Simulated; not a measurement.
# Band-structure calculation, with input and output: TlI

- system: TlI (Pm-3m, 2 atoms in the cell)
- method: DFT PBE+D3(BJ), spin-orbit coupling, plane waves, PAW

The structure derives from an entry of the Crystallography Open Database.

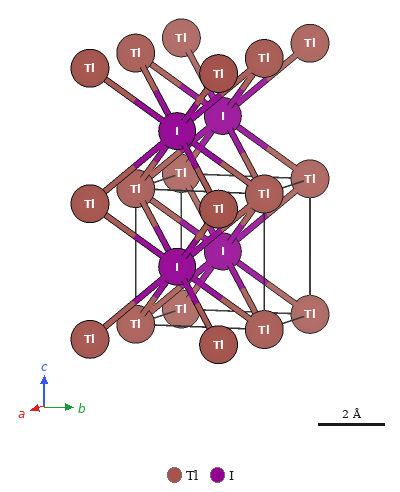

Figure 1. The structure as given in the input (ball-and-stick view of the cell of the calculation, repeated 2 × 1 × 2, seen slightly off an axis).

Input
```yaml
crystal:
  lattice:
    - [4.1958943818, 0.0, 0.0]
    - [0.0, 4.1958943818, 0.0]
    - [0.0, 0.0, 4.1958943818]
  atoms:
    - { symbol: Tl, position: [0.0, 0.0, 0.0] }
    - { symbol: I, position: [0.5, 0.5, 0.5] }
basis:
  ecutwfc: 420
kpoints:
  mp_grid: { grid: [6, 6, 6] }
  band_path:
    path:
      - [[0.0, 0.0, 0.0], [0.0, 0.5, 0.0], [0.5, 0.5, 0.0], [0.0, 0.0, 0.0], [0.5, 0.5, 0.5], [0.0, 0.5, 0.0]]
      - [[0.5, 0.5, 0.5], [0.5, 0.5, 0.0]]
    npoints: 10
hamiltonian:
  xc: pbe
  dispersion: d3bj
scf:
  occupations: { method: gaussian, width: 0.02 }
output:
  forces: true
  stress: true
  eigenvalues: true
  populations: true
  dos: { projected: true, de: 0.02 }
  bader: false
  write_density: true
  write_potential: true
  elf: true
  volumetric_format: npy
magnetization:
  noncollinear: true
  spin_orbit: true
```

Machine: 1 thread of Arm Neoverse V1, 24 GiB of memory available, shared host.

Launch command:
```bash
dft run input.yaml --threads 1 --pin off --max-ram 2560MiB --backend cpu --events-out ev --progress --plain --runs-dir out
```

Log
```
Engine: dft, aarch64-unknown-linux-gnu
Pseudopotentials: kind: paw_fr
Pseudopotential: Tl, paw_fr, valence charge 13, recommended cutoff 420 eV (normal), Tl.paw#standard-fr
Pseudopotential: I, paw_fr, valence charge 17, recommended cutoff 420 eV (normal), I.paw#standard-fr
Functional definition: PBE
  parameter kappa = 0.804
  parameter beta = 0.06672455060314922
  exchange = pbe_x(kappa = kappa, mu = beta*pi^2/3)
  correlation = pbe_c(beta = beta)
non-collinear run that drives no moment, with spin-orbit: no starting moment large enough to seed its density (crystal.atoms[].spin), no starting occupations that ask for one, no magnetisation constraint and no magnetic field, so the semilocal B_xc is pinned to zero
Crystal: 2 atoms, lattice volume = 73.871 Å³
Basis set: ecut = 420 eV, 1419 PW (Γ), exchange–correlation on 60×60×60 points (8 copies of the dense FFT grid, shifted against one another)
Bands: 38, of which v1, the nominal top of the filled ones, is band 30 counted from 1 (29 counted from 0)
Symmetry: 48 space group operations + 48 with time reversal
Magnetic group: BNS 221.93 (UNI 1595), of the structure as read, at distance tolerance 4.2e-5 Å
k-points: 20 of 216
Projection manifold: j_resolved (fully-relativistic pseudo-atomic orbitals)
Non-local potential: Tl, projectors of the file, l = 0: 2, l = 1: 4, l = 2: 4, l = 3: 2
Non-local potential: I, projectors of the file, l = 0: 2, l = 1: 4, l = 2: 4, l = 3: 4
PAW form: soft (Blöchl's): semilocal exchange-correlation on the pseudo side does not see the compensation charge
PAW one-centre angular grid: Tl, 590 points (default); XC on 64 Gauss nodes
PAW one-centre angular grid: I, 590 points (default); XC on 96 Gauss nodes
Initial density: superposition of atomic densities (chi_scale 0.1, normalization cell, long waves kept (reshape's long-wave potential 0.00 eV rms))
Initial wavefunctions: pseudopotential atomic-orbital guess
Functional: x = pbe(κ = 0.804, μ = 0.2195149727645171), c = pbe(β = 0.06672455060314922)
SCF iter   1: F=—  HF=-18998.673971 eV  |F-HF|=—  |Δ(HF+E_count)|=         —  Δρ=4.07e-2  dr2=2.93e0  dr2_m=0.00e0 (ungated)  ethr=3.10e-3  |M|=0.00e0 ∫|m|=0.00e0 μB  |m|>n=0.0e0 m-floor=0.0e0 τ_xc=0.0e0  β_m=0.30  ⟨swp⟩=10.2  Hψ=2260  notcnv=0
preconditioner: auto → Resta (q_TF=auto, 2.348 Å⁻¹)  ε∞=3.2  [insulator: Δε(μ)=0.403 eV  Ē_g=12.891 eV  σ=0.020 eV  W_gap=0.67  n_scr=18 (ndim 8)  ℏωp=19.3 eV  f_vac=0.000  D(μ)=0.71/eV (n_scr^D=0)  ε∞_Penn≈3.2]
spin=Noncollinear: Resta preconditioning applied to the charge; magnetization (m_x, m_y, m_z) channels mix plain (no charge-response kernel on spin).
SCF iter   2: F=—  HF=-18997.949828 eV  |F-HF|=—  |Δ(HF+E_count)|=   7.24e-1  Δρ=2.23e-2  dr2=8.49e-1  dr2_m=0.00e0 (ungated)  ethr=3.10e-3  |M|=0.00e0 ∫|m|=0.00e0 μB  |m|>n=0.0e0 m-floor=0.0e0 τ_xc=0.0e0  β_m=0.47  ⟨swp⟩=4.0  Hψ=764  notcnv=0  defer=44
SCF iter   3: F=—  HF=-18997.649911 eV  |F-HF|=—  |Δ(HF+E_count)|=   3.00e-1  Δρ=4.10e-3  dr2=1.35e-2  dr2_m=0.00e0 (ungated)  ethr=2.83e-3  |M|=0.00e0 ∫|m|=0.00e0 μB  |m|>n=0.0e0 m-floor=0.0e0 τ_xc=0.0e0  β_m=0.71  ⟨swp⟩=3.0  Hψ=694  notcnv=0  defer=46
SCF iter   4: F=—  HF=-18997.650166 eV  |F-HF|=—  |Δ(HF+E_count)|=   2.56e-4  Δρ=1.35e-3  dr2=2.85e-3  dr2_m=0.00e0 (ungated)  ethr=4.51e-5  |M|=0.00e0 ∫|m|=0.00e0 μB  |m|>n=0.0e0 m-floor=0.0e0 τ_xc=0.0e0  β_m=0.75  ⟨swp⟩=3.8  Hψ=897  notcnv=0  defer=48
SCF iter   5: F=—  HF=-18997.649698 eV  |F-HF|=—  |Δ(HF+E_count)|=   4.68e-4  Δρ=5.43e-4  dr2=4.91e-4  dr2_m=0.00e0 (ungated)  ethr=9.49e-6  |M|=0.00e0 ∫|m|=0.00e0 μB  |m|>n=0.0e0 m-floor=0.0e0 τ_xc=0.0e0  β_m=0.87  ⟨swp⟩=1.9  Hψ=416  notcnv=0  defer=48
SCF iter   6: F=—  HF=-18997.649720 eV  |F-HF|=—  |Δ(HF+E_count)|=   2.24e-5  Δρ=1.07e-4  dr2=1.21e-5  dr2_m=0.00e0 (ungated)  ethr=1.64e-6  |M|=0.00e0 ∫|m|=0.00e0 μB  |m|>n=0.0e0 m-floor=0.0e0 τ_xc=0.0e0  β_m=0.94  ⟨swp⟩=2.0  Hψ=522  notcnv=0  defer=48
SCF iter   7: F=—  HF=-18997.649736 eV  |F-HF|=—  |Δ(HF+E_count)|=   1.58e-5  Δρ=3.14e-5  dr2=1.34e-6  dr2_m=0.00e0 (ungated)  ethr=4.03e-8  |M|=0.00e0 ∫|m|=0.00e0 μB  |m|>n=0.0e0 m-floor=0.0e0 τ_xc=0.0e0  β_m=0.94  ⟨swp⟩=2.0  Hψ=630  notcnv=0  defer=48
SCF iter   8: F=—  HF=-18997.649736 eV  |F-HF|=—  |Δ(HF+E_count)|=   3.42e-7  Δρ=9.49e-6  dr2=1.75e-7  dr2_m=0.00e0 (ungated)  ethr=4.48e-9  |M|=0.00e0 ∫|m|=0.00e0 μB  |m|>n=0.0e0 m-floor=0.0e0 τ_xc=0.0e0  β_m=0.97  ⟨swp⟩=2.0  Hψ=556  notcnv=0  defer=48
SCF iter   9: F=-18997.649736 eV  HF=-18997.649736 eV  |F-HF|=5.49e-10  |Δ(HF+E_count)|=   3.29e-8  Δρ=1.74e-6  dr2=3.03e-9  dr2_m=0.00e0 (ungated)  ethr=3.33e-10  |M|=0.00e0 ∫|m|=0.00e0 μB  |m|>n=0.0e0 m-floor=0.0e0 τ_xc=0.0e0  ⟨swp⟩=16.6  Hψ=2787  notcnv=0
SCF 1 converged in 9 iterations: F = -18997.649736 eV  dr2 = 3.03e-9
  greatest PAW one-centre occupation: 0.998 electrons in one spin orbital (limit 2), on the I atom at site 1 (counted from 0), in its partial waves of l = 2
```

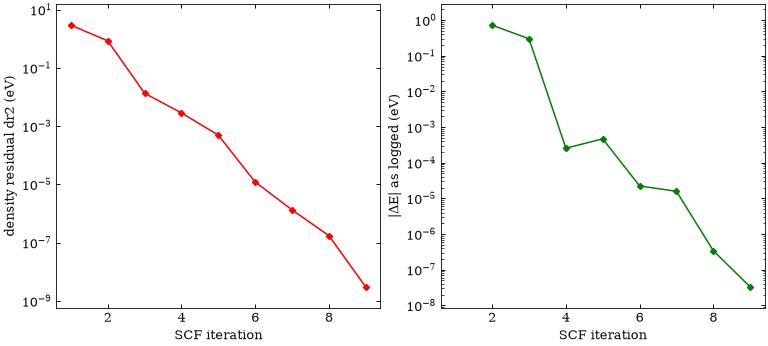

Figure 2. Convergence of the self-consistent field: density residual dr2 and size of the energy change against the SCF iteration. The residual falls at every step.

```
NSCF: frozen V_eff on 62 k-points
SCF converged after 9 iterations
Magnetization: |M| = 0.0000 μB,  M = (+0.0000, +0.0000, +0.0000) μB
Absolute magnetization: 0.0000 μB (∫|m|)
  site 0: m = (+0.0000, +0.0000, +0.0000) μB, |m| = 0.0000 μB  (R = 1.50 Å)
  site 1: m = (+0.0000, +0.0000, +0.0000) μB, |m| = 0.0000 μB  (R = 1.50 Å)
Free energy (F): -18997.649736 eV
Harris-Foulkes:  -18997.649736 eV  (|F-HF|=5.49e-10)
Internal energy: -18997.649736 eV  (E = F + TS)
E sigma→0 (E₀):  -18997.649736 eV
Fermi energy:    6.733838 eV
--- Per-component energies (eV) ---
  E_band       = -391.494818
  E_kinetic    = 520.852901
  E_local      = -2876.366927  (includes V_loc(G=0)·N_el)
  E_nonlocal   = 226.663809
  E_hartree    = 1346.910305
  E_xc         = -359.224425
  E_vxc        = -271.074581  (∫ρ·V_xc dr)
  E_paw        = -15017.840079  (= ΣΔE_a)
  E_vpaw       = -685.392695  (= ΣTr[D̂ρ^β])
  E_aug_tail   = 0.000026  (compensation charges beyond the density's cutoff)
  E_ewald      = -2838.026637
  E_disp       = -0.618710  (pairwise vdW)
  E_smearing   = -0.000000  (= −TS)
  E_closure    = 0.000000  (closes the sum)
  Σ components = -18997.649736   (vs F -18997.649736, Δ=0.00e0)
--- Forces (eV/Å), atoms counted from 1 ---
  atom   1  Tl     0.00000000     0.00000000     0.00000000
  atom   2  I      0.00000000     0.00000000     0.00000000
  max |Σ_I F_I| component: 6.84e-30 eV/Å
--- Stress (GPa, compression-positive) ---
       -0.212978       0.000000       0.000000
        0.000000      -0.212978       0.000000
        0.000000       0.000000      -0.212978
  P = ⅓ Tr σ = -0.2130 GPa (-2.130 kbar)
--- Band table (eV; the first three rows and the last of 20) ---
  k-point 0: bands = ["-38.4896", "-38.4896", "-38.4896", "-38.4896", "-36.7777", "-36.7777", "-36.7777", "-36.7777", "-36.7777", "-36.7777", "-5.5562", "-5.5562", "-5.2509", "-5.2509", "-5.2509", "-5.2509", "-3.0889", "-3.0889", "-3.0889", "-3.0889", "-3.0146", "-3.0146", "1.8142", "1.8142", "4.4968", "4.4968", "5.5434", "5.5434", "5.5434", "5.5434", "11.1771", "11.1771", "12.0321", "12.0321", "12.0321", "12.0321", "13.3461", "13.3461"]
  k-point 1: bands = ["-38.4897", "-38.4897", "-38.4896", "-38.4896", "-36.7778", "-36.7778", "-36.7777", "-36.7777", "-36.7776", "-36.7776", "-5.4751", "-5.4751", "-5.2516", "-5.2516", "-5.2477", "-5.2477", "-3.0894", "-3.0894", "-3.0799", "-3.0799", "-3.0222", "-3.0222", "1.5208", "1.5208", "4.6408", "4.6408", "5.6162", "5.6162", "5.6819", "5.6819", "10.3948", "10.3948", "11.9481", "11.9481", "12.1909", "12.1909", "12.8118", "12.8118"]
  k-point 2: bands = ["-38.4897", "-38.4897", "-38.4895", "-38.4895", "-36.7778", "-36.7778", "-36.7777", "-36.7777", "-36.7774", "-36.7774", "-5.2988", "-5.2988", "-5.2531", "-5.2531", "-5.2417", "-5.2417", "-3.0922", "-3.0922", "-3.0624", "-3.0624", "-3.0354", "-3.0354", "0.9442", "0.9442", "5.0042", "5.0042", "5.9610", "5.9610", "5.9953", "5.9953", "8.8697", "8.8697", "10.9222", "10.9222", "11.8358", "11.8358", "12.6170", "12.6170"]
  k-point 19: bands = ["-38.4894", "-38.4894", "-38.4894", "-38.4894", "-36.7780", "-36.7780", "-36.7772", "-36.7772", "-36.7772", "-36.7772", "-5.2423", "-5.2423", "-5.2423", "-5.2423", "-4.7589", "-4.7589", "-3.1285", "-3.1285", "-3.0280", "-3.0280", "-3.0280", "-3.0280", "2.8717", "2.8717", "3.8787", "3.8787", "4.6861", "4.6861", "4.6861", "4.6861", "7.1086", "7.1086", "8.1501", "8.1501", "8.1501", "8.1501", "18.4962", "18.4962"]
--- Löwdin populations: 2 sites ---
  site symbol       q [e]
     0     Tl     12.9054
     1      I     17.0624
  spilling = 0.001075 (of n_electrons = 30.000000)
```

File populations.tsv
```
# site	symbol	l	j	q
# orbitals = lowdin
# n_electrons = 30.000000
# spilling = 0.001075
0	Tl	0_6S	0.5	1.933112
0	Tl	1_6P	0.5	0.349474
0	Tl	1_6P	1.5	0.626825
0	Tl	2_5D	1.5	3.998680
0	Tl	2_5D	2.5	5.997305
1	I	0_5S	0.5	1.889728
1	I	1_5P	0.5	1.785742
1	I	1_5P	1.5	3.387538
1	I	2_4D	1.5	3.999740
1	I	2_4D	2.5	5.999621
```

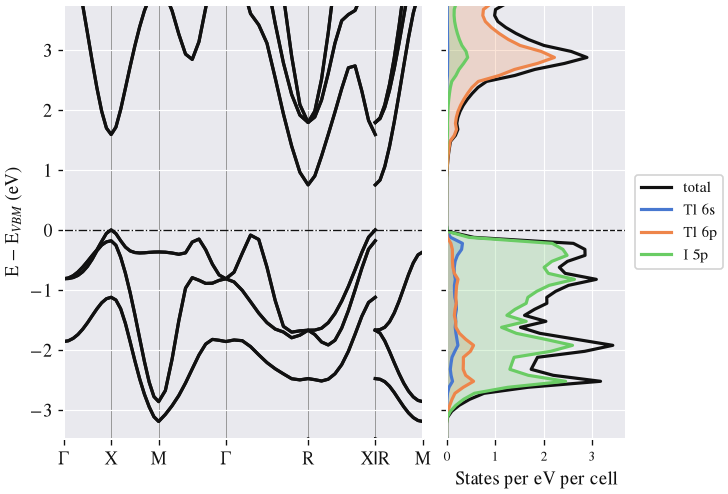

Figure 3. Band structure along Γ–X–M–Γ–R–X|R–M and density of states (projected on Löwdin-orthogonalised atomic shells), with energies from the valence-band top. There is a gap of 0.75 eV on this path, indirect, from X to R.

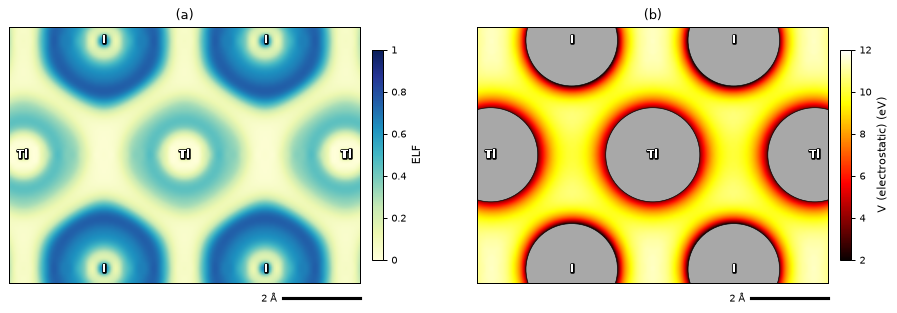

Figure 4. (a) ELF; (b) electrostatic potential energy of an electron on the (101̄) plane of the conventional cell. Grey discs, where drawn, cover atomic cores. Atoms in the plane: Tl and I. Outside the cores the potential energy rises away from the atoms and is highest about 2.1 Å from the nearest atoms; outside the discs it spans about 9 eV, and its zero is arbitrary. The fields are those of the smooth PAW valence density.

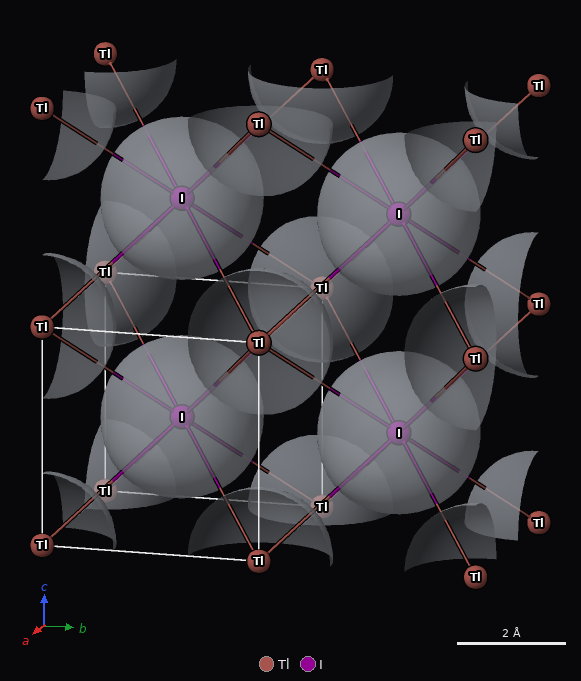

Figure 5. Isosurface of the valence charge density (pseudo) at 0.15 e/Å³ (grey), seen slightly off an axis. Sticks mark near contacts. The outline is the cell set on symmetry axes. At this value the density breaks into separate islands; it holds about 90 % of the electrons treated as valence (semicore included). It is pinched off along the Tl–I (3.63 Å) contacts. On the grid the lowest density along these lines, outside the cores, is 0.09 e/Å³ (Tl–I, 3.63 Å).

Results in brief

```csv
quantity,value
outcome,converged
space group (tolerance 0.01 Å),Pm-3m (221)
electrons treated,30
free energy,−18997.6497 eV
Fermi energy,6.734 eV
gap on the k-point mesh,0.75 eV
gap on the band path,0.75 eV
net moment of the cell,0.00 μB
integrated absolute moment,0.00 μB
pressure,−0.21 GPa
largest force (length of the vector),under 0.001 eV/Å
wall time,39 s
peak memory,0.5 GiB
```
